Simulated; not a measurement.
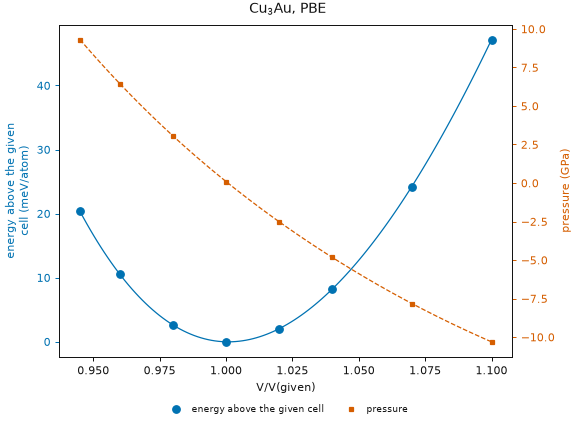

Plotted: energy above the given cell and pressure against V/V(given) for Cu₃Au, space group Pm-3m (No. 221).

Starting cell:
```cif
data_structure
_symmetry_space_group_name_H-M 'P 1'
_symmetry_Int_Tables_number 1
_cell_length_a 3.7792
_cell_length_b 3.7792
_cell_length_c 3.7792
_cell_angle_alpha 90.000
_cell_angle_beta 90.000
_cell_angle_gamma 90.000
_cell_volume 53.98
loop_
_atom_site_label
_atom_site_type_symbol
_atom_site_fract_x
_atom_site_fract_y
_atom_site_fract_z
_atom_site_occupancy
Cu1 Cu 0.00000 0.50000 0.50000 1
Cu2 Cu 0.50000 0.00000 0.50000 1
Cu3 Cu 0.50000 0.50000 0.00000 1
Au1 Au 0.00000 0.00000 0.00000 1
```

Calculation: plane-wave density functional theory, PAW datasets, Gaussian smearing 0.05 eV: equation of state, the given cell scaled in volume with shape and atoms relaxed at each volume (as far as symmetry leaves them free); third-order Birch-Murnaghan fit. Level: PBE, no spin polarisation.

PAW set soft_2; wave cutoff 420 eV; k mesh 10×10×10; symmetry use detected.

V(given) is 13.49 Å³/atom.

Question: What equilibrium volume and bulk modulus follow from the curve?

Answer: A third-order Birch–Murnaghan fit gives V0 = 13.51 Å³/atom, B0 = 138 GPa and B′ = 5.1.

Question: Read off the course of the pressure.

Answer: It falls from 9.3 GPa at V/V(given) 0.945 to −10.3 GPa at 1.100, and changes sign near 1.001.

Time and hardware: 8 of the runs behind this (PBE single point; inputs of 4 atoms) took 0.93 to 8.3 s of wall time each (median 0.97 s), on 4 threads of Intel Xeon 6975P-C (Granite Rapids). Launch command: `dft run input.yaml --threads 4 --pin off --max-ram 7168MiB --backend cpu --events-out ev --progress --plain --runs-dir out`. The hosts were shared, and the program was a development build.
